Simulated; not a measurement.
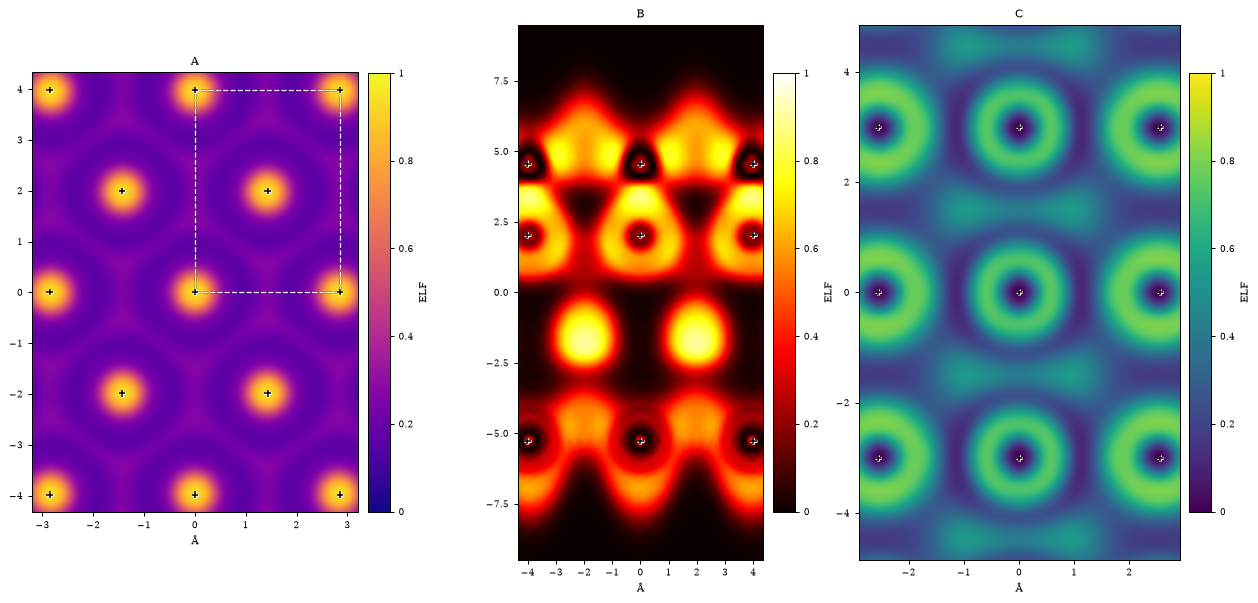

The ELF of 3 systems, each on a plane through atoms (crosses mark nuclei in the plane).

These are results of an electronic-structure code, DFT PBEsol, scalar-relativistic, plane waves, PAW, not measurements.

System 1: TaN, the (010) plane of the conventional cell. Space group P6/mmm; computed pressure about −4 GPa in this cell.

```cif
data_structure
_symmetry_space_group_name_H-M 'P 1'
_symmetry_Int_Tables_number 1
_cell_length_a 5.1211
_cell_length_b 5.1211
_cell_length_c 2.9996
_cell_angle_alpha 90.000
_cell_angle_beta 90.000
_cell_angle_gamma 120.000
_cell_volume 68.13
loop_
_atom_site_label
_atom_site_type_symbol
_atom_site_fract_x
_atom_site_fract_y
_atom_site_fract_z
_atom_site_occupancy
Ta1 Ta 0.00000 0.00000 0.00000 1
Ta2 Ta 0.33333 0.66667 0.50000 1
Ta3 Ta 0.66667 0.33333 0.50000 1
N1 N 0.50000 0.00000 0.00000 1
N2 N 0.50000 0.50000 0.00000 1
N3 N 0.00000 0.50000 0.00000 1
```

System 2: Cu, the (101) plane of the conventional cell. Space group I4/mmm; a structure from a database of computed crystals, not necessarily the ambient phase; changed on purpose from its base cell (biaxial strain in the a-b plane, c and atoms relaxed: -1.0 %); computed without spin polarisation.

System 3: AlGaAs2 (slab), the (100) plane of the calculation cell, a cut from vacuum to vacuum. 

```cif
data_structure
_symmetry_space_group_name_H-M 'P 1'
_symmetry_Int_Tables_number 1
_cell_length_a 4.0085
_cell_length_b 4.0085
_cell_length_c 25.6353
_cell_angle_alpha 90.000
_cell_angle_beta 90.000
_cell_angle_gamma 120.000
_cell_volume 356.73
loop_
_atom_site_label
_atom_site_type_symbol
_atom_site_fract_x
_atom_site_fract_y
_atom_site_fract_z
_atom_site_occupancy
Ga1 Ga 0.33333 0.66667 0.29409 1
As1 As 0.66667 0.33333 0.32193 1
Al1 Al 0.66667 0.33333 0.42088 1
As2 As 0.00000 0.00000 0.45063 1
Ga2 Ga 0.00000 0.00000 0.54920 1
As3 As 0.33333 0.66667 0.57926 1
Al2 Al 0.33333 0.66667 0.67837 1
As4 As 0.66667 0.33333 0.70635 1
```

Question: Match each panel to its system.

Answer: Panel A is system 2, Cu: the plane holds Cu. Cu–Cu (2.45 Å): the ELF is about 0.20 at the midpoint (no localised pair shows between them). Panel B is system 3, AlGaAs2: the plane holds Ga, As and Al. Panel C is system 1, TaN: the plane holds Ta and N. Ta–Ta (3.00 Å): the ELF is about 0.40 at the midpoint.

Wall-clock times: PBEsol single point (6 atoms), 26 s; PBEsol cell relaxation (2 atoms), 70 s; PBEsol relaxation (8 atoms), 2.5 min. They ran on one thread of Arm Neoverse V2. Launch command: `dft run input.yaml --threads 1 --pin off --max-ram 2560MiB --backend cpu --events-out ev --progress --plain --runs-dir out`. This isn't a like-for-like benchmark. The hosts were shared, and the program was a development build.
